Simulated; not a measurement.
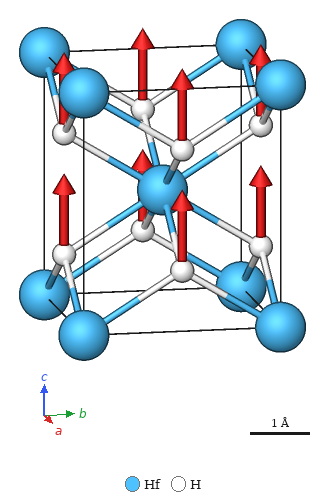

Lattice vibrations of crystalline HfH2, at the zone centre. The optical levels lie at 1081 (×2), 1147, 1254 (×2), 1364 cm⁻¹. One mode is drawn. The red arrows give the relative displacements of the atoms. A ball-and-stick model of the conventional cell (2 times the calculation's cell), seen slightly off an axis. Lengths and directions refer to the drawn axes.

Level of theory: DFT PBEsol, scalar-relativistic, plane waves, PAW. Set-up: plane-wave cutoff 420 eV; k-point mesh 16 × 16 × 16; occupations fermi dirac; smearing width 0.15 eV; no spin polarisation.

The frequencies depend somewhat on the k-mesh and the smearing.

### Which of these frequencies is the drawn mode's?

The level at 1147 cm⁻¹. This is the A₂u mode, optical level 2 of 4, counted from below, infrared-active by symmetry. The Hf atoms hardly move; the H sublattice moves as a whole against them, along c; the kinetic energy is shared as H 99 %, Hf 1 %. In this calculation the crystal has no gap, so free carriers would screen its infrared response.

A run of the PBEsol phonon calculation behind this took 64 s of wall time on one thread of Intel Xeon 6975P-C (Granite Rapids), with a peak memory of 1.2 GiB. The host was shared, so the time is rough. The program was a development build.
